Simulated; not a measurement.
## Single-point calculation, with input and output: TiO

TiO (4 atoms in the cell), computed with DFT PBEsol, scalar-relativistic, plane waves, PAW, no spin polarisation.

The structure derives from a Materials Project entry. It belongs to a series of runs on one base structure; here: kmesh: [24, 24, 10] Gamma-centred.

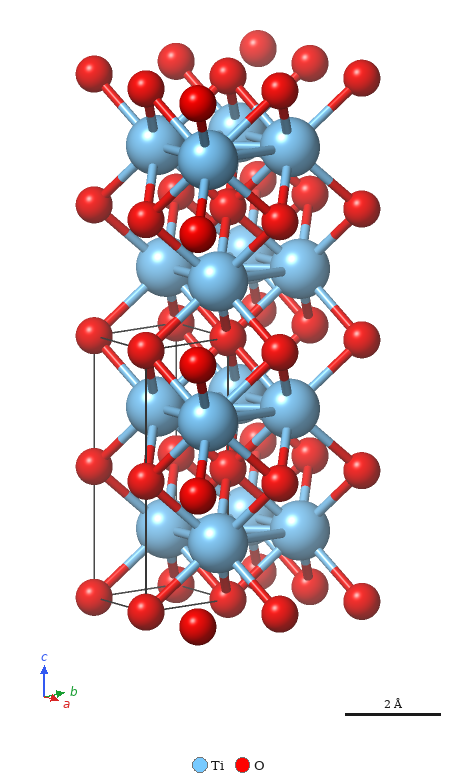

Figure 1. The structure as given in the input (ball-and-stick view of the cell of the calculation, repeated 2 × 2 × 2, seen slightly off an axis). An atom can appear more than once, as a periodic image. Near neighbours in the periodic cell (some may lie outside the picture): Ti has 6 O at 2.16 Å and 6 Ti at 2.85 Å; O has 6 Ti at 2.16 Å.

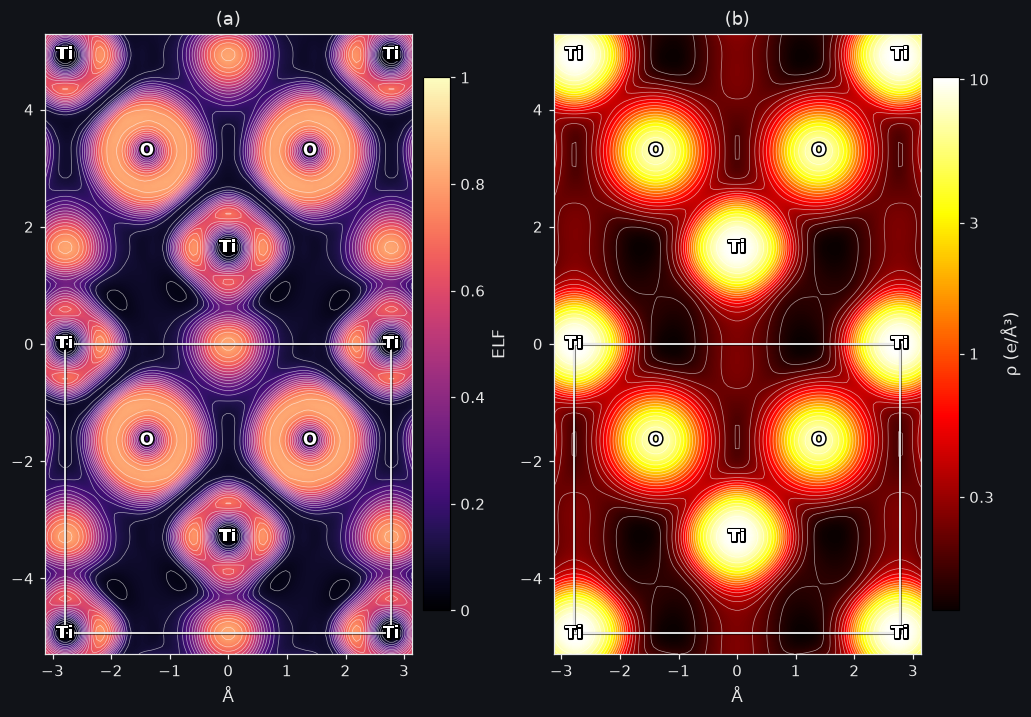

Figure 2. (a) electron localisation function; (b) valence pseudo-density on the (110) plane of the conventional cell. The section cuts through Ti and O sites. Ti–O (2.16 Å): ρ is about 0.41 e/Å³ halfway; the ELF is about 0.10 at the midpoint; a polar contact without a shared pair, in a metal. Away from the nuclei the density in this plane falls to 0.12 e/Å³ at its lowest. The strong features right at Ti lie inside the PAW spheres (semicore, d or f shells) and say nothing about bonding. The fields are those of the smooth PAW valence density.

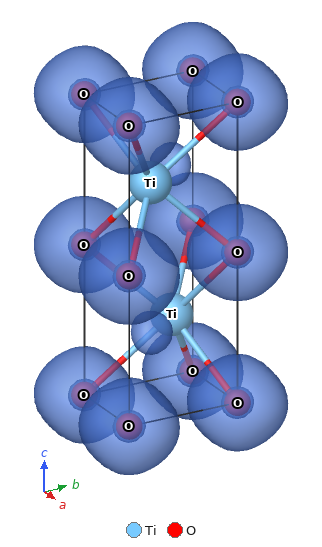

Figure 3. Isosurface of the electron localisation function at 0.6 (blue), seen slightly off an axis. Core shells and regions of very low density are left out. Sticks mark near contacts. The outline is the cell set on symmetry axes. Values along some short contacts: Ti–O (2.16 Å): the ELF is about 0.10 at the midpoint (no shared pair; the contact is polar). Ti–Ti (2.85 Å): the ELF is about 0.25 at the midpoint; no shared electron pair.

The input that produced these results follows, with the program's output.

## Input file
```yaml
crystal:
  lattice:
    - [2.8516080131, 0.0, 0.0]
    - [-1.4258040066, 2.469564981, 0.0]
    - [0.0, 0.0, 5.567503]
  atoms:
    - { symbol: Ti, position: [0.3333333333, 0.6666666667, 0.25] }
    - { symbol: Ti, position: [0.6666666667, 0.3333333333, 0.75] }
    - { symbol: O, position: [0.0, 0.0, 0.0] }
    - { symbol: O, position: [0.0, 0.0, 0.5] }
basis:
  ecutwfc: 420
kpoints:
  mp_grid: { grid: [24, 24, 10] }
hamiltonian:
  xc: pbesol
scf:
  occupations: { method: gaussian, width: 0.1 }
output:
  forces: true
  stress: true
  eigenvalues: true
  write_density: true
  write_potential: true
  elf: true
  volumetric_format: npy
```

Run as:
```bash
dft run input.yaml --threads 1 --pin off --max-ram 2560MiB --backend cpu --events-out ev --progress --plain --runs-dir out
```

## Output
```
Engine: dft, aarch64-unknown-linux-gnu
Pseudopotentials: kind: paw
Pseudopotential: Ti, paw, valence charge 12, recommended cutoff 420 eV (normal), Ti.paw
Pseudopotential: O, paw, valence charge 6, recommended cutoff 420 eV (normal), O.paw
Functional definition: PBEsol
  exchange = pbesol_x
  correlation = pbesol_c
Crystal: 4 atoms, lattice volume = 39.208 Å³
Basis set: ecut = 420 eV, 799 PW (Γ), exchange–correlation on 40×40×80 points (8 copies of the dense FFT grid, shifted against one another)
Bands: 22, of which v1, the nominal top of the filled ones, is band 18 counted from 1 (17 counted from 0)
Symmetry: 24 space group operations
Space group: P63/mmc (ITA 194), of the structure as read, at distance tolerance 3.4e-5 Å
k-points: 366 of 5760
Non-local potential: Ti, projectors of the file, l = 0: 3, l = 1: 2, l = 2: 3, l = 3: 1
Non-local potential: O, projectors of the file, l = 0: 2, l = 1: 2, l = 2: 1
PAW form: soft (Blöchl's): semilocal exchange-correlation on the pseudo side does not see the compensation charge
PAW frozen core: Ti, regenerated for the run's functional, and the local potential with it (the file was generated under x = pbe(κ = 0.804, μ = 0.2195149727645171), c = pbe(β = 0.06672455060314922))
PAW frozen core: O, regenerated for the run's functional, and the local potential with it (the file was generated under x = pbe(κ = 0.804, μ = 0.2195149727645171), c = pbe(β = 0.06672455060314922))
PAW one-centre angular grid: Ti, 590 points (default); XC on 64 Gauss nodes
PAW one-centre angular grid: O, 110 points (default); XC on 64 Gauss nodes
Initial density: superposition of atomic densities (neutral atoms: chi_scale 0, normalization atom), corrected by the library's trained network
Initial wavefunctions: pseudopotential atomic-orbital guess
Functional: x = pbesol(κ = 0.804, μ = 0.12345679012345678), c = pbesol(β = 0.046)
SCF iter   1: F=—  HF=-6074.676431 eV  |F-HF|=—  |Δ(HF+E_count)|=         —  Δρ=2.09e-2  dr2=1.17e-1  ethr=1.77e-3  ⟨swp⟩=4.3  Hψ=33223  notcnv=0
preconditioner: auto → Kerker (q_TF=auto, 2.690 Å⁻¹)  [metal: Δε(μ)=0.044 eV  Ē_g=9.920 eV  σ=0.100 eV  W_gap=0.24  n_scr=10 (ndim 8)  ℏωp=26.5 eV  f_vac=0.000  D(μ)=0.68/eV (n_scr^D=2)]
SCF iter   2: F=—  HF=-6074.648780 eV  |F-HF|=—  |Δ(HF+E_count)|=   2.77e-2  Δρ=8.15e-3  dr2=1.42e-2  ethr=3.25e-4  ⟨swp⟩=2.0  Hψ=14675  notcnv=0
SCF iter   3: F=—  HF=-6074.646376 eV  |F-HF|=—  |Δ(HF+E_count)|=   2.40e-3  Δρ=3.50e-3  dr2=3.39e-3  ethr=3.93e-5  ⟨swp⟩=3.0  Hψ=15650  notcnv=0
SCF iter   4: F=—  HF=-6074.645672 eV  |F-HF|=—  |Δ(HF+E_count)|=   7.05e-4  Δρ=9.73e-4  dr2=2.90e-4  ethr=9.42e-6  ⟨swp⟩=2.0  Hψ=10526  notcnv=0
SCF iter   5: F=—  HF=-6074.645605 eV  |F-HF|=—  |Δ(HF+E_count)|=   6.67e-5  Δρ=2.13e-4  dr2=1.40e-5  ethr=8.05e-7  ⟨swp⟩=2.0  Hψ=8921  notcnv=0
SCF iter   6: F=—  HF=-6074.645548 eV  |F-HF|=—  |Δ(HF+E_count)|=   5.65e-5  Δρ=3.50e-5  dr2=3.18e-7  ethr=3.90e-8  ⟨swp⟩=2.0  Hψ=10917  notcnv=0
SCF iter   7: F=-6074.645549 eV  HF=-6074.645549 eV  |F-HF|=7.53e-9  |Δ(HF+E_count)|=   5.60e-8  Δρ=9.04e-6  dr2=2.19e-8  ethr=2.78e-10  ⟨swp⟩=8.1  Hψ=48285  notcnv=0
SCF 1 converged in 7 iterations: F = -6074.645549 eV  dr2 = 2.19e-8
  greatest PAW one-centre occupation: 0.999 electrons in one spin orbital (limit 2), on the Ti atom at site 1 (counted from 0), in its partial waves of l = 0
SCF converged after 7 iterations
Free energy (F): -6074.645549 eV
Harris-Foulkes:  -6074.645549 eV  (|F-HF|=7.53e-9)
Internal energy: -6074.641985 eV  (E = F + TS)
E sigma→0 (E₀):  -6074.643767 eV
Entropy (-TS):   -0.003563 eV (-0.891 meV/atom)
Fermi energy:    16.811973 eV
--- Per-component energies (eV) ---
  E_band       = -204.763947
  E_kinetic    = 899.964657
  E_local      = -1812.551149  (includes V_loc(G=0)·N_el)
  E_nonlocal   = 115.569610
  E_hartree    = 719.390374
  E_xc         = -341.799618
  E_vxc        = -433.793049  (∫ρ·V_xc dr)
  E_paw        = -2350.153829  (= ΣΔE_a)
  E_vpaw       = -412.741602  (= ΣTr[D̂ρ^β])
  E_aug_tail   = 0.005028  (compensation charges beyond the density's cutoff)
  E_ewald      = -3305.416402
  E_core_change = 0.349344  (= ΣΔE_core)
  E_smearing   = -0.003563  (= −TS)
  E_closure    = -0.000000  (closes the sum)
  Σ components = -6074.645549   (vs F -6074.645549, Δ=0.00e0)
--- Forces (eV/Å), atoms counted from 1 ---
  atom   1  Ti    -0.00000000    -0.00000000     0.00000000
  atom   2  Ti     0.00000000     0.00000000     0.00000000
  atom   3  O     -0.00000000    -0.00000000     0.00000000
  atom   4  O     -0.00000000    -0.00000000     0.00000000
  max |Σ_I F_I| component: 1.85e-17 eV/Å
--- Stress (GPa, compression-positive) ---
       -9.079793      -0.000000       0.000000
       -0.000000      -9.079793       0.000000
        0.000000       0.000000     -11.851105
  P = ⅓ Tr σ = -10.0036 GPa (-100.036 kbar)
--- Band table (eV; the first three rows and the last of 366) ---
  k-point 0: bands = ["-40.7892", "-40.7446", "-17.6504", "-17.1650", "-16.7555", "-16.7555", "-16.7415", "-16.7415", "-5.0355", "-3.7302", "7.3718", "10.9629", "10.9629", "11.4347", "11.4347", "11.4848", "14.7442", "16.5941", "16.5941", "16.8529", "17.6073", "17.6073"]
  k-point 1: bands = ["-40.7881", "-40.7457", "-17.6391", "-17.1776", "-16.7551", "-16.7551", "-16.7418", "-16.7418", "-5.0058", "-3.7653", "7.4469", "10.9708", "10.9708", "11.3043", "11.4187", "11.4187", "14.8766", "16.6386", "16.6386", "16.8295", "17.6326", "17.6326"]
  k-point 2: bands = ["-40.7849", "-40.7489", "-17.6062", "-17.2137", "-16.7541", "-16.7541", "-16.7428", "-16.7428", "-4.9192", "-3.8659", "7.6667", "10.8495", "10.9947", "10.9947", "11.3737", "11.3737", "15.1911", "16.7572", "16.7661", "16.7661", "17.6921", "17.6921"]
  k-point 365: bands = ["-40.6390", "-40.6390", "-17.2965", "-17.2965", "-17.2858", "-17.2858", "-17.1115", "-17.1115", "-3.7202", "-3.7202", "8.4210", "8.4210", "9.5904", "9.5904", "9.8483", "9.8483", "16.4251", "16.4251", "18.2984", "18.2984", "18.6768", "18.6768"]
```

## Summary

| quantity | value |
| --- | --- |
| outcome | converged |
| space group (tolerance 0.01 Å) | P6₃/mmc (194) |
| electrons treated | 36 |
| free energy | −6074.6455 eV |
| Fermi energy | 16.812 eV |
| gap on the k-point mesh | none (metallic) |
| pressure | −10.00 GPa |
| largest force (length of the vector) | under 0.001 eV/Å |
| hardware | 1 thread of Arm Neoverse V2, 24 GiB of memory available, shared host |
| wall time | 19 s |
| peak memory | 0.49 GiB |

## Notes

The cell is under a tension of 10.0 GPa at this level, so it is not at its volume of zero pressure.
